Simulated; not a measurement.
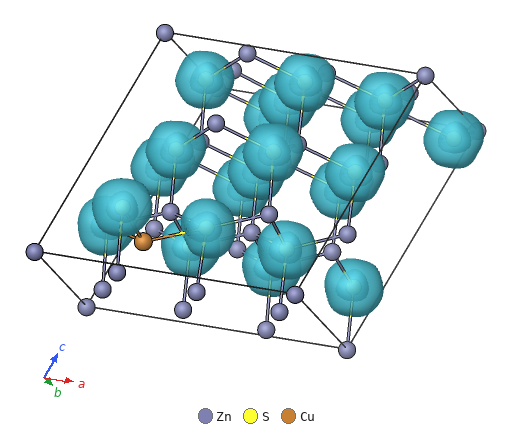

Figure 1: Zn$_{21}$CuS$_{21}$ (cell with a defect). Isosurface of the ELF at 0.75 (cyan), seen at an oblique angle. Core shells and regions of very low density are left out. Sticks mark near contacts.

Spin-polarised.

All numbers below come from an electronic-structure code, DFT PBE, scalar-relativistic, plane waves, PAW.

In a PAW calculation such maps are meaningful between the atoms, not at the nuclei.

Describe the localisation domains.

The surface consists of 21 regions wrapped around S (the valence shell of each), counted in one cell of 43 atoms. Regions shared between cells count once.

Values along the shortest contacts:
Zn–S (2.33 Å): the ELF peaks at about 0.90 in the valence shell of S, 0.8 Å from its nucleus, and is about 0.55 at the midpoint. Cu–S (2.41 Å): the ELF peaks at about 0.75 in the valence shell of S, 0.8 Å from its nucleus, and is about 0.35 at the midpoint.

Timing: the PBE relaxation behind this (43 atoms in its input) took 11 min of wall time on 4 threads of Arm Neoverse V2, with a peak memory of 5 GiB. The host was shared, so the time is rough. The program was a development build.
